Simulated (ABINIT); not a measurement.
# NbAl3 (I4/mmm) in ABINIT: convergence with cutoff

Aim: find how far cutoff must go before the results for NbAl3 settle, at RPBE. This setting moves, with any that are tied to it; all else stays.

Program: ABINIT 10.8.3 (patched build). These are calculated values, not measurements. Logs are shortened: lines on timing, memory, paths and dates and some standing lists are left out, and cuts for length are marked. The log counts tension as positive stress, the text compression.

### Step 1. Starting point

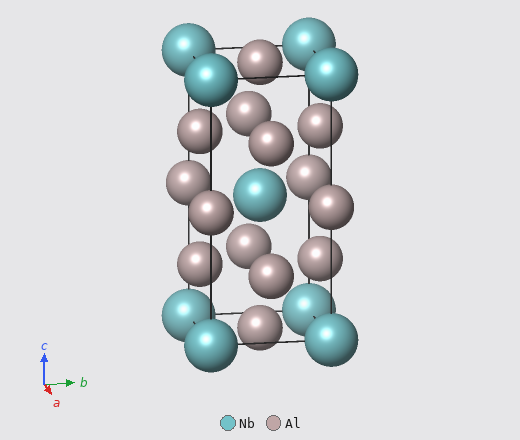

The structure, seen slightly off an axis (niobium teal, aluminium light grey).

The cell comes from a database or a generator and needn't be the stable form of this composition.

### Step 2. With cutoff 16.5 Ha

File run.abi:

```
# Pseudopotentials
pp_dirpath "./"
pseudos "Nb.upf, Al.upf"

# Structure
acell 5.0768865549 5.0768865549 5.0768865549 Angstrom
rprim
    -0.3775902617     0.3775902617     0.8454887277
     0.3775902617    -0.3775902617     0.8454887277
     0.3775902617     0.3775902617    -0.8454887277
ntypat 2
znucl 41 13
natom 4
typat 1 2 2 2
xred
     0.0000000000     0.0000000000     0.0000000000
     0.2500000000     0.7500000000     0.5000000000
     0.7500000000     0.2500000000     0.5000000000
     0.5000000000     0.5000000000     0.0000000000

# Plane-wave basis
ecut 16.5

# k points
kptopt 1
ngkpt 7 7 7
nshiftk 1
shiftk 0.0 0.0 0.0

# Exchange and correlation
ixc 15

# Bands and occupations
nband 15
occopt 3
tsmear 0.1 eV

# SCF cycle
nstep 100
tolvrs 1.0e-10

# Output
iomode 3
prtwf 0
prtden 0
prteig 0
prtebands 0
```

Potentials or basis: PseudoDojo NC SR PBE v0.4 stringent.

The run is started by

```console
abinit run.abi > log 2>&1
```

Run time: 38 s. Hardware: 1 thread of Arm Neoverse V1, shared host; peak memory 0.07 GiB.

It converged, with:

| Quantity | Value |
| --- | --- |
| Free energy | -1881.7773 eV |
| Pressure | -24.7 GPa |
| Band gap on the k mesh | none (metal or under the smearing width) |
| Valence electrons inside the program's atomic spheres | Nb 9.49; Al 0.93, 0.95 |

### Step 3. With cutoff 20.5 Ha

Edit run.abi of step 2 so:

```diff
@@ -21,3 +21,3 @@
 # Plane-wave basis
-ecut 16.5
+ecut 20.5
```

Potentials or basis: PseudoDojo NC SR PBE v0.4 stringent.

The run is started by

```console
abinit run.abi > log 2>&1
```

It took 51 s on 1 thread of Arm Neoverse V1, shared host; peak memory 0.08 GiB.

The run converged. Its results:

```yaml
Free_energy: -1884.5415 eV
Pressure: -13.0 GPa
Band_gap_on_the_k_mesh: none (metal or under the smearing width)
Valence_electrons_inside_the_program's_atomic_spheres: Nb 9.49; Al 0.93, 0.96
```

### Step 4. With cutoff 24.5 Ha

Edit run.abi of step 3 so:

```diff
@@ -21,3 +21,3 @@
 # Plane-wave basis
-ecut 20.5
+ecut 24.5
```

The run is started by

```console
abinit run.abi > log 2>&1
```

Run time: 74 s. Hardware: 1 thread of Arm Neoverse V1, shared host; peak memory 0.1 GiB.

The run converged. Its results:

- Free energy: -1885.7362 eV
- Pressure: -4.7 GPa
- Band gap on the k mesh: none (metal or under the smearing width)
- Valence electrons inside the program's atomic spheres: Nb 9.51; Al 0.93, 0.95

### Step 5. With cutoff 28.5 Ha

Edit run.abi of step 4 so:

```diff
@@ -21,3 +21,3 @@
 # Plane-wave basis
-ecut 24.5
+ecut 28.5
```

The run is started by

```console
abinit run.abi > log 2>&1
```

It took 89 s on 1 thread of Arm Neoverse V1, shared host; peak memory 0.11 GiB.

Results (log left out):

```
Free energy                                           : -1886.1802 eV
Pressure                                              : -0.2 GPa
Band gap on the k mesh                                : none (metal or under the smearing width)
Valence electrons inside the program's atomic spheres : Nb 9.49; Al 0.94, 0.96
```

### Step 6. With cutoff 35 Ha

Edit run.abi of step 5 so:

```diff
@@ -21,3 +21,3 @@
 # Plane-wave basis
-ecut 28.5
+ecut 35.0
```

Potentials or basis: PseudoDojo NC SR PBE v0.4 stringent.

The run is started by

```console
abinit run.abi > log 2>&1
```

It took 2.3 min on 1 thread of Arm Neoverse V1, shared host; peak memory 0.14 GiB.

It converged, with:

* Free energy: -1886.3466 eV
* Pressure: 2.3 GPa
* Band gap on the k mesh: none (metal or under the smearing width)
* Valence electrons inside the program's atomic spheres: Nb 9.48; Al 0.93, 0.95

### Step 7. With cutoff 41 Ha

Edit run.abi of step 6 so:

```diff
@@ -21,3 +21,3 @@
 # Plane-wave basis
-ecut 35.0
+ecut 41.0
```

The run is started by

```console
abinit run.abi > log 2>&1
```

Run time: 2.9 min. Hardware: 1 thread of Arm Neoverse V1, shared host; peak memory 0.17 GiB.

Results (log left out):

| Item | Value |
| --- | --- |
| Free energy | -1886.3597 eV |
| Pressure | 2.7 GPa |
| Band gap on the k mesh | none (metal or under the smearing width) |
| Valence electrons inside the program's atomic spheres | Nb 9.50; Al 0.94, 0.96 |

### Step 8. With cutoff 47 Ha

Edit run.abi of step 7 so:

```diff
@@ -21,3 +21,3 @@
 # Plane-wave basis
-ecut 41.0
+ecut 47.0
```

The run is started by

```console
abinit run.abi > log 2>&1
```

Wall time 3.2 min (1 thread of Arm Neoverse V1, shared host); peak memory 0.18 GiB.

Results (log left out):

```yaml
Free_energy: -1886.3600 eV
Pressure: 2.7 GPa
Band_gap_on_the_k_mesh: none (metal or under the smearing width)
Valence_electrons_inside_the_program's_atomic_spheres: Nb 9.50; Al 0.94, 0.96
```

### Step 9. With cutoff 55.5 Ha

Edit run.abi of step 8 so:

```diff
@@ -21,3 +21,3 @@
 # Plane-wave basis
-ecut 47.0
+ecut 55.5
```

Potentials or basis: PseudoDojo NC SR PBE v0.4 stringent.

The run is started by

```console
abinit run.abi > log 2>&1
```

Wall time 5.3 min (1 thread of Arm Neoverse V1, shared host); peak memory 0.25 GiB.

It converged, with:

| Item | Value |
| --- | --- |
| Free energy | -1886.3610 eV |
| Pressure | 2.7 GPa |
| Band gap on the k mesh | none (metal or under the smearing width) |
| Valence electrons inside the program's atomic spheres | Nb 9.50; Al 0.94, 0.96 |

### Step 10. With cutoff 65.5 Ha

Edit run.abi of step 9 so:

```diff
@@ -21,3 +21,3 @@
 # Plane-wave basis
-ecut 55.5
+ecut 65.5
```

Potentials or basis: PseudoDojo NC SR PBE v0.4 stringent.

The run is started by

```console
abinit run.abi > log 2>&1
```

run.abo:

```text
.Version 10.8.3 of ABINIT
 Symmetries : space group I4/m m m (#139); Bravais tI (body-center tetrag.)
================================================================================
 Values of the parameters that define the memory need of the present run
     intxc =       0    ionmov =       0      iscf =       7    lmnmax =       6
     lnmax =       6     mgfft =      72  mpssoang =       3    mqgrid =    3001
     natom =       4  nloc_mem =       1    nspden =       1   nspinor =       1
    nsppol =       1      nsym =      16    n1xccc =    2501    ntypat =       2
    occopt =       3   xclevel =       2
       mpw =       10825          nfft =      373248          nkpt =          40
================================================================================
================================================================================

--------------------------------------------------------------------------------
------------- Echo of variables that govern the present computation ------------
--------------------------------------------------------------------------------
 -outvars: echo values of preprocessed input variables --------
            acell      9.5939251611E+00  9.5939251611E+00  9.5939251611E+00 Bohr
              amu      9.29063800E+01  2.69815390E+01
             ecut      6.55000000E+01 Hartree
              ixc          15
         kptrlatt        7    0    0      0    7    0      0    0    7
          kptrlen      5.07160180E+01
            natom           4
            nband          15
            ngfft          72      72      72
             nkpt          40
            nstep         100
             nsym          16
           ntypat           2
           occopt           3
           prtden           0
        prtebands           0
           prteig           0
            prtwf           0
            rprim     -3.7759026170E-01  3.7759026170E-01  8.4548872770E-01
                       3.7759026170E-01 -3.7759026170E-01  8.4548872770E-01
                       3.7759026170E-01  3.7759026170E-01 -8.4548872770E-01
          spgroup         139
           tolvrs      1.00000000E-10
[... 169 lines left out ...]

--- !EnergyTerms
iteration_state     : {dtset: 1, }
comment             : Components of total free energy in Hartree
kinetic             :  2.09249235091697E+01
hartree             :  1.45658667415719E+01
xc                  : -1.64338339599065E+01
Ewald energy        : -4.81145797400181E+01
psp_core            :  1.44409224281975E+00
local_psp           : -5.06025305109538E+01
non_local_psp       :  8.89428110908541E+00
internal            : -6.93217806082315E+01
'-kT*entropy'       : -7.28275503659220E-04
total_energy        : -6.93225088837352E+01
total_energy_eV     : -1.88636156477577E+03
band_energy         : -4.90364485639990E+00
...

 Cartesian components of stress tensor (hartree/bohr^3)
  sigma(1 1)= -9.09570109E-05  sigma(3 2)=  0.00000000E+00
  sigma(2 2)= -9.09570109E-05  sigma(3 1)=  0.00000000E+00
  sigma(3 3)= -9.51828458E-05  sigma(2 1)=  0.00000000E+00

-Cartesian components of stress tensor (GPa)         [Pressure=  2.7175E+00 GPa]
- sigma(1 1)= -2.67604765E+00  sigma(3 2)=  0.00000000E+00
- sigma(2 2)= -2.67604765E+00  sigma(3 1)=  0.00000000E+00
- sigma(3 3)= -2.80037601E+00  sigma(2 1)=  0.00000000E+00

== END DATASET(S) ==============================================================
================================================================================

 -outvars: echo values of variables after computation  --------
            acell      9.5939251611E+00  9.5939251611E+00  9.5939251611E+00 Bohr
           etotal     -6.9322508884E+01
            fcart     -2.4498294137E-31 -1.4971179750E-31 -6.6860402683E-32
                       8.1660980456E-32 -1.4971179750E-31 -6.6860402683E-32
                       8.1660980456E-32  2.8581343159E-31  1.2764258694E-31
                       8.1660980456E-32  1.3610163409E-32  6.0782184258E-33
            rprim     -3.7759026170E-01  3.7759026170E-01  8.4548872770E-01
                       3.7759026170E-01 -3.7759026170E-01  8.4548872770E-01
                       3.7759026170E-01  3.7759026170E-01 -8.4548872770E-01
           strten     -9.0957010940E-05 -9.0957010940E-05 -9.5182845775E-05
                       0.0000000000E+00  0.0000000000E+00  0.0000000000E+00
           xangst      0.0000000000E+00  0.0000000000E+00  0.0000000000E+00
                       1.9169829229E+00 -1.1750094465E-16  2.1462251770E+00
                       1.1087015711E-17  1.9169829229E+00  2.1462251770E+00
                       1.6949488221E-17  1.6949488221E-17  4.2924503540E+00
             xred      0.0000000000E+00  0.0000000000E+00  0.0000000000E+00
                       2.5000000000E-01  7.5000000000E-01  5.0000000000E-01
                       7.5000000000E-01  2.5000000000E-01  5.0000000000E-01
                       5.0000000000E-01  5.0000000000E-01  8.8417523278E-18
 Calculation completed.
```

Wall time 5.9 min (1 thread of Arm Neoverse V1, shared host); peak memory 0.28 GiB.

What came out:

* Free energy: -1886.3616 eV
* Pressure: 2.7 GPa
* Band gap on the k mesh: none (metal or under the smearing width)
* Valence electrons inside the program's atomic spheres: Nb 9.50; Al 0.94, 0.96

### Step 11. Summary

```csv
cutoff,"energy less the tightest run, at zero smearing (meV/atom)",pressure (GPa),SCF cycles,CPU time (s),peak memory (GiB)
16.5 Ha,1146.06,-24.69,10,38,0.07
20.5 Ha,455.01,-12.95,10,51,0.08
24.5 Ha,156.34,-4.71,10,74,0.1
28.5 Ha,45.34,-0.20,10,89,0.11
35 Ha,3.74,2.35,10,140,0.14
41 Ha,0.48,2.71,10,170,0.17
47 Ha,0.39,2.72,10,190,0.18
55.5 Ha,0.13,2.71,10,320,0.25
65.5 Ha,0.00,2.72,10,350,0.28
```

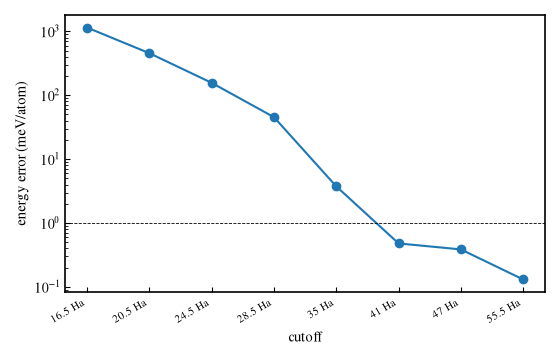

Size of the energy error against the tightest run, which is left out; errors under 0.01 meV/atom are drawn at 0.01, and the dashed line marks 1 meV/atom.

Against the tightest run, the energy stays within 1 meV/atom from 41 Ha on; the pressure stays within 0.1 GPa from 41 Ha on. The tightest run that finished is the yardstick and may itself not be fully converged.

Caveats: the potentials were made for another functional, which shifts forces and pressure.
